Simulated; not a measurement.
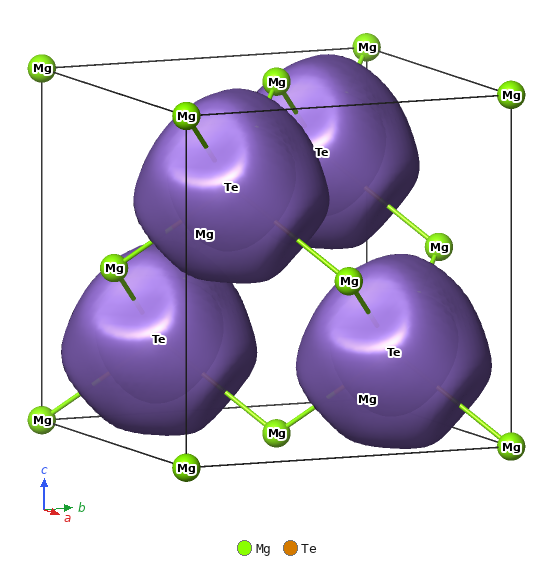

Figure 1: MgTe. Isosurface of the electron localisation function at 0.6 (purple), seen slightly off an axis. Only the valence region is drawn (cores and ρ < 0.01 e/Å³ removed). Sticks mark near contacts.

Space group F-43m; a cell that goes back to a database of computed crystals (as listed there, or changed since), not necessarily the ambient phase; computed pressure about 10 GPa in this cell.

These are results of an electronic-structure code, DFT, LDA, PAW with the program's default frozen-core files, scalar-relativistic; relaxation of cell and atoms, not measurements.

Core electrons are frozen (PAW), and the valence fields are smoothed inside the atomic spheres.

```yaml
crystal:
  lattice:
    - [6.00233, 0.00000, 0.00000]
    - [0.00000, 6.00233, 0.00000]
    - [0.00000, 0.00000, 6.00233]
  atoms:
    - { symbol: Mg, position: [0.50000, 0.00000, 0.50000] }
    - { symbol: Mg, position: [0.00000, 0.00000, 0.00000] }
    - { symbol: Mg, position: [0.00000, 0.50000, 0.50000] }
    - { symbol: Mg, position: [0.50000, 0.50000, 0.00000] }
    - { symbol: Te, position: [0.75000, 0.25000, 0.75000] }
    - { symbol: Te, position: [0.25000, 0.25000, 0.25000] }
    - { symbol: Te, position: [0.25000, 0.75000, 0.75000] }
    - { symbol: Te, position: [0.75000, 0.75000, 0.25000] }
```

Q: Where are the electrons localised?

A: The surface consists of four regions wrapped around Te (the valence shell of each), counted in one cell of 8 atoms. Any copies at cell faces, edges or corners count once. Profiles from the grid: Mg–Te (2.60 Å): the ELF peaks at about 0.80 in the valence shell of Te, 1.3 Å from its nucleus, and is about 0.80 at the midpoint.

Time and hardware: the LDA relaxation behind this (2 atoms in its input) needed 8 s of wall time on one thread of Arm Neoverse V1, with a peak memory of 0.31 GiB. Launch command: `dft run input.yaml --threads 1 --pin off --max-ram 3072MiB --backend cpu --events-out ev --progress --plain --runs-dir out`. The host was shared, and the program was a development build.
